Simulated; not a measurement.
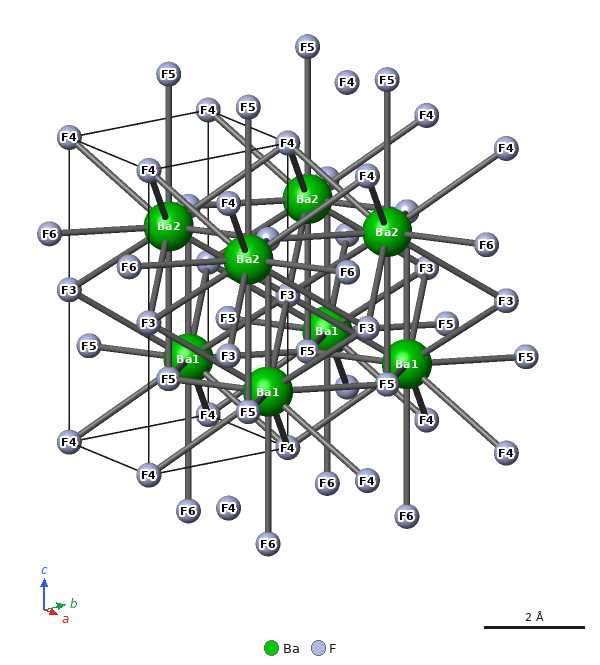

The starting point is a symmetric starting cell of BaF₂. The picture is a ball-and-stick view of the cell of the calculation, repeated 2 × 2 × 1 with one cell outlined, seen slightly off an axis.

All numbers below come from DFT PBE, scalar-relativistic, plane waves, PAW. Set-up: plane-wave cutoff 420 eV; k-point mesh 6 × 6 × 4; occupations gaussian; smearing width 0.02 eV; no spin polarisation.

Change: The cell is strained by −0.4 % along c and +5.6 % across it (volume +11.0 %), the atoms keeping their fractional coordinates. No relaxation follows. The starting cell wasn't computed here and needn't be at equilibrium, so the pressure needn't be due to the change alone.

Input file:
```yaml
crystal:
  lattice:
    - [4.7036002689, 0.0, 0.0]
    - [-2.3518001344, 4.0734373221, 0.0]
    - [0.0, 0.0, 6.1900004857]
  atoms:
    - { symbol: Ba, position: [0.33333333, 0.66666667, 0.25] }
    - { symbol: Ba, position: [0.66666667, 0.33333333, 0.75] }
    - { symbol: F, position: [0.0, 0.0, 0.5] }
    - { symbol: F, position: [0.0, 0.0, 0.0] }
    - { symbol: F, position: [0.66666667, 0.33333333, 0.25] }
    - { symbol: F, position: [0.33333333, 0.66666667, 0.75] }
basis:
  ecutwfc: 420
kpoints:
  mp_grid: { grid: [6, 6, 4] }
hamiltonian:
  xc: pbe
scf:
  occupations: { method: gaussian, width: 0.02 }
output:
  forces: true
  stress: true
  eigenvalues: true
```

> What does the calculation give for the changed structure?

The pressure is −6.3 GPa (not all of it need come from the change, since the unchanged cell can be under pressure at this level too). The principal stresses (compression positive) are −2.5 GPa along c and −8.2 GPa across it. All forces vanish by symmetry. Among the bonded contacts that change: Ba–F 2.572 → 2.716 Å, Ba–F 3.005 → 3.126 Å, Ba–F 3.108 → 3.095 Å. The space group stays P6_3/mmc (No. 194).

The changed structure in the same view:

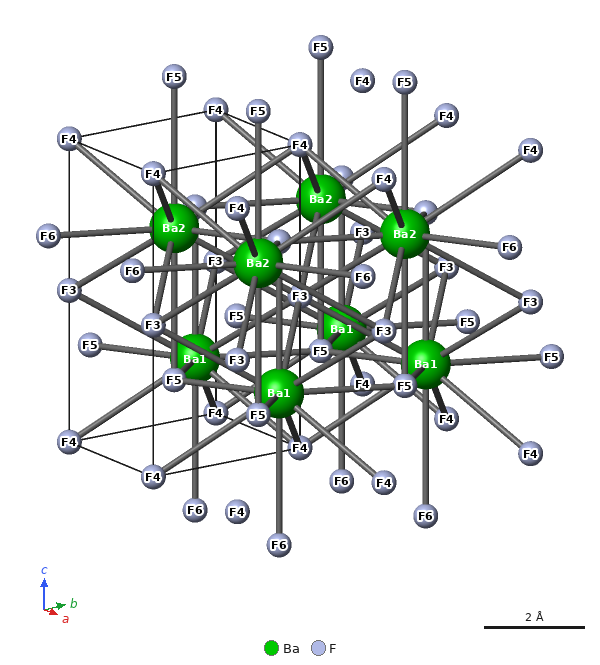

Timing: the PBE single point behind this (6 atoms in its input) needed 5.5 s of wall time on one thread (processor not recorded). The program was a development build.
